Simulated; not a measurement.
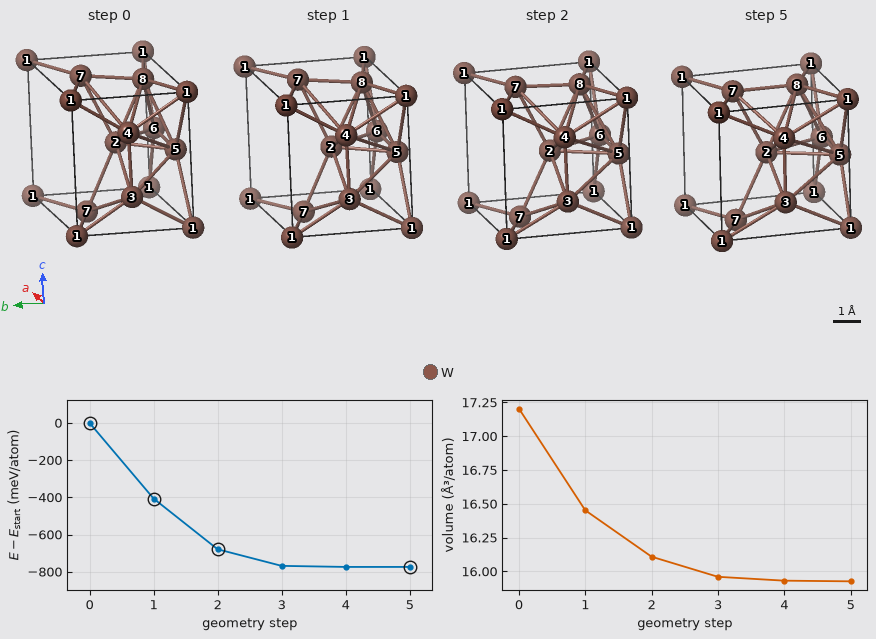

Frames of a relaxation of crystalline W (set up in P1), marked on the history of the run. Style: ball-and-stick. Shown: the cell of the calculation, from a free direction.

Case: all atoms moved at random, sigma 0.15 Å for each component, cell strained at random, sigma 0.1; relaxed back.

All numbers below come from an electronic-structure code, DFT PBEsol, scalar-relativistic, plane waves, PAW.

Input
```yaml
crystal:
  lattice:
    - [5.73398841, 0.0835637944, -0.003766273]
    - [0.0835637944, 4.5111189464, 0.1095315005]
    - [-0.003766273, 0.1095315005, 5.3252501402]
  atoms:
    - { symbol: W, position: [-0.0021554392, 0.0073973518, 0.0020281196] }
    - { symbol: W, position: [0.4505148667, 0.4732887377, 0.524774921] }
    - { symbol: W, position: [0.0268120336, 0.5084284354, 0.2509097394] }
    - { symbol: W, position: [0.0091394793, 0.5216270721, 0.7297029364] }
    - { symbol: W, position: [0.2600676468, 0.0319726543, 0.5019246251] }
    - { symbol: W, position: [0.7703765674, 0.0242254511, 0.5086594072] }
    - { symbol: W, position: [0.532447874, 0.7189070968, 0.0069362794] }
    - { symbol: W, position: [0.4527969714, 0.2141532008, -0.0249360281] }
basis:
  ecutwfc: 420
kpoints:
  mp_grid: { grid: [8, 8, 8] }
hamiltonian:
  xc: pbesol
scf:
  occupations: { method: gaussian, width: 0.15 }
output:
  forces: true
  stress: true
  eigenvalues: true
relax:
  adjacent_minimum: "off"
  f_tol: 0.01
  max_steps: 80
  cell: { stress_tol: 0.1 }
```

Launched with:
```bash
dft run input.yaml --threads 2 --pin off --max-ram 5120MiB --backend cpu --events-out ev --progress --plain --runs-dir out
```

### What happens along the run?

The run was cut off at its time limit before the program reported convergence, but its last step already meets the force threshold: the largest component is 0.0012 eV/Å against 0.01 eV/Å. The pressure is within 0.02 GPa of its target. The largest move relative to the cell is that of W8, 0.32 Å roughly along [2 2 1]. Cell: a 5.735 → 5.033 Å (−12.2 %), b 4.513 → 5.031 Å (+11.5 %), c 5.326 → 5.032 Å (−5.5 %), α 87.4° → 90.0°, γ 88.1° → 90.0°. Volume −7.4 %. Some distances before and after: W3–W8 3.900 → 3.082 Å, W2–W3 3.619 → 2.813 Å, W4–W8 3.735 → 3.082 Å, W2–W4 3.400 → 2.813 Å. New near contacts form: W3–W8 (3.90 → 3.08 Å). The space group (tolerance 0.01 Å) goes from P1 (No. 1) to Pm-3n (No. 223). Over 5 geometry steps the energy falls by 774 meV per atom. Largest force component: 4.3 eV/Å at the start, 0.0012 eV/Å at the end. The pressure goes from −2.79 to −0.02 GPa. Cost: 12 min on 2 threads of Arm Neoverse V2, on a shared host, peak memory 1.7 GiB. From step 0 to 1: W2 moves most (0.18 Å), volume −4.4 %, energy −407 meV per atom. From step 1 to 2: W8 moves most (0.18 Å), volume −2.1 %, energy −272 meV per atom. From step 2 to 5: W8 moves most (0.13 Å), volume −1.1 %, energy −94.9 meV per atom.
